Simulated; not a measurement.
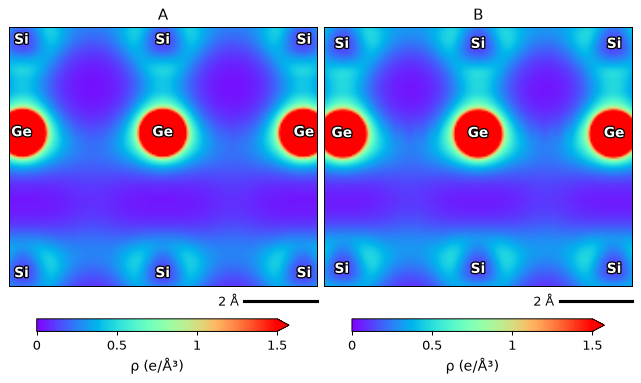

SiGe. The valence electron density of two cells that differ in size, on the (100) plane of each (indices in the axes of the calculation cell), at one length scale and on one colour scale; one has 19.1 and the other 21.3 Å³ an atom.

The calculation used DFT LDA, scalar-relativistic, plane waves, PAW.

Core electrons are frozen (PAW), and the valence fields are smoothed inside the atomic spheres.

The larger cell:

```yaml
crystal:
  lattice:
    - [3.90359, 0.00000, 0.00000]
    - [-1.95180, 3.38061, 0.00000]
    - [0.00000, 0.00000, 6.45110]
  atoms:
    - { symbol: Si, position: [0.66667, 0.33333, 0.87450] }
    - { symbol: Si, position: [0.33333, 0.66667, 0.37450] }
    - { symbol: Ge, position: [0.66667, 0.33333, 0.47704] }
    - { symbol: Ge, position: [0.33333, 0.66667, 0.97704] }
```

The smaller cell: a = 3.763 Å, b = 3.763 Å, c = 6.219 Å, α = 90.00°, β = 90.00°, γ = 120.00°.

Which panel shows the smaller cell, and what does the compression change?

Answer. Panel B is the smaller cell, by 10 % in volume. From the larger cell to the smaller, one Si–Ge contact goes from 2.56 to 2.47 Å, and the density at its midpoint from 0.43 to 0.48 e/Å³; the pressure goes from −1.3 to 10 GPa.

PAW datasets: the set soft_1.

Of two timed runs behind this (LDA single point; inputs of 4 atoms), the shorter took 31 s of wall time and the longer 38 s, on one thread of Arm Neoverse N1. Launch command: `dft run input.yaml --threads 1 --pin off --max-ram 2048MiB --backend cpu --events-out ev --progress --plain --runs-dir out`. The hosts were shared with other jobs. The program was a development build.
